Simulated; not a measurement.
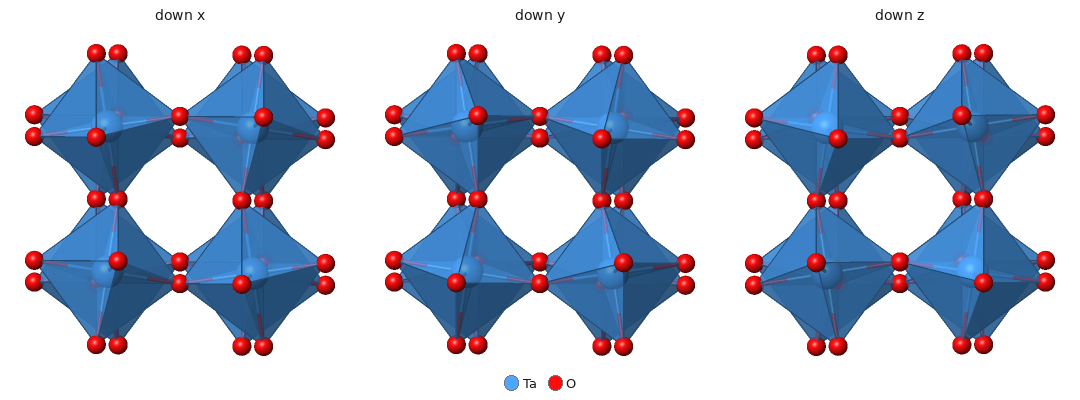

Blocks of 2 × 2 × 2 octahedra, seen down the three pseudocubic axes x, y and z (centre-to-centre directions). The cavity atoms are not drawn.

The compound is TaAgO₃ (space group R-3c, No. 167), taken as the geometry relaxed (final pressure about 20 GPa) with the program, DFT, PAW plane waves, pbe.

**Which atoms centre the octahedra, which link them, and which fill the cavities?**

Ta at the centres, O at the shared corners, Ag in the cavities: a perovskite-type framework of corner-sharing octahedra.

**Give the tilt system in Glazer's notation, with the angles.**

About x: out of phase, 8.4°; about y: out of phase, 8.4°; about z: out of phase, 8.4°. Glazer symbol a⁻a⁻a⁻ (angles are the components of the best-fitting rigid rotation, averaged over the octahedra).

**What are the Ta–O–Ta angles?**

Along x: 156.2°; along y: 156.2°; along z: 156.2°.

Run time: the run behind this (10 atoms in its input) took 84 s on 2 threads (processor not recorded). Command: `dft run input.yaml --threads 2 --pin off --max-ram 2560MiB --backend cpu --events-out ev --progress --plain --runs-dir out`. The program was a development build.
